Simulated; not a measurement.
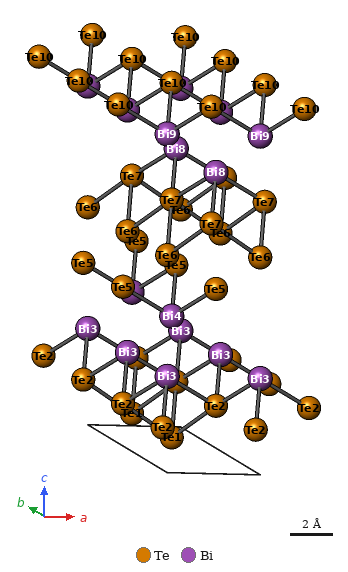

This is the input geometry for a relaxation of a slab of composition Bi2Te3 (cut from the R-3m phase). The picture is a ball-and-stick view of the 1 × 2 repeat of the cell, outlined in the plane, without the vacuum, seen from a free direction.

The slab is the (0 0 1) face of Bi2Te3.

Level of theory: DFT PBE, scalar-relativistic, plane waves, PAW.

The input:
```yaml
crystal:
  lattice:
    - [4.4688122866, 0.0, 0.0]
    - [-2.2344061433, 3.8701049649, 0.0]
    - [0.0, 0.0, 32.7002686743]
  atoms:
    - { symbol: Te, position: [0.3333333333, 0.6666666667, 0.2293559137] }
    - { symbol: Te, position: [0.6666666667, 0.3333333333, 0.2909158649] }
    - { symbol: Bi, position: [0.0, 0.0, 0.3457039724] }
    - { symbol: Bi, position: [0.3333333333, 0.6666666667, 0.4144316252] }
    - { symbol: Te, position: [0.6666666667, 0.3333333333, 0.4692194088] }
    - { symbol: Te, position: [0.0, 0.0, 0.5307805912] }
    - { symbol: Te, position: [0.3333333333, 0.6666666667, 0.5923405425] }
    - { symbol: Bi, position: [0.6666666667, 0.3333333333, 0.6471286499] }
    - { symbol: Bi, position: [0.0, 0.0, 0.7158563027] }
    - { symbol: Te, position: [0.3333333333, 0.6666666667, 0.7706440863] }
basis:
  ecutwfc: 420
kpoints:
  mp_grid: { grid: [9, 9, 1] }
hamiltonian:
  xc: pbe
scf:
  occupations: { method: gaussian, width: 0.1 }
output:
  forces: true
  eigenvalues: true
  write_density: true
  write_potential: true
  elf: true
  volumetric_format: npy
relax:
  adjacent_minimum: "off"
  f_tol: 0.02
  max_steps: 60
efield:
  axis: 3
  dipole_correction: true
  ramp_width: 0.04
```

Run as
```bash
dft run input.yaml --threads 4 --pin off --max-ram 9216MiB --backend cpu --events-out ev --progress --plain --runs-dir out
```

Question: What does the optimiser find from here?

Answer: The energy falls by 0.202 eV per cell of the calculation in 4 geometry steps. Largest force component: 0.74 eV/Å at the start, 0.0059 eV/Å at the end. The atom that moves furthest relative to the structure's centre is Te1 (0.22 Å along the normal (+c)). Largest moves by element: Te 0.22 Å, Bi 0.09 Å. The cell stays as it was. Near-neighbour distances that change, for instance: Te1–Te2 3.272 → 3.119 Å, Te6–Te7 3.272 → 3.158 Å, Bi9–Te10 3.141 → 3.094 Å, Te7–Bi8 3.141 → 3.166 Å. Among the angles between lasting bonds that change: Te2–Te1–Te2 86.1° → 91.5°, Te6–Te7–Te6 86.1° → 90.1°, Te6–Te7–Bi8 176.8° → 179.8°.

After the run, drawn alike:

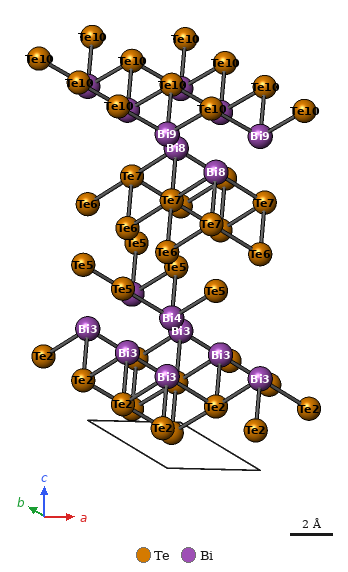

Time and hardware: the PBE relaxation behind this (10 atoms in its input) took 2.1 min on 4 threads of Arm Neoverse V1, with a peak memory of 1.6 GiB. The host was shared, and the program was a development build.
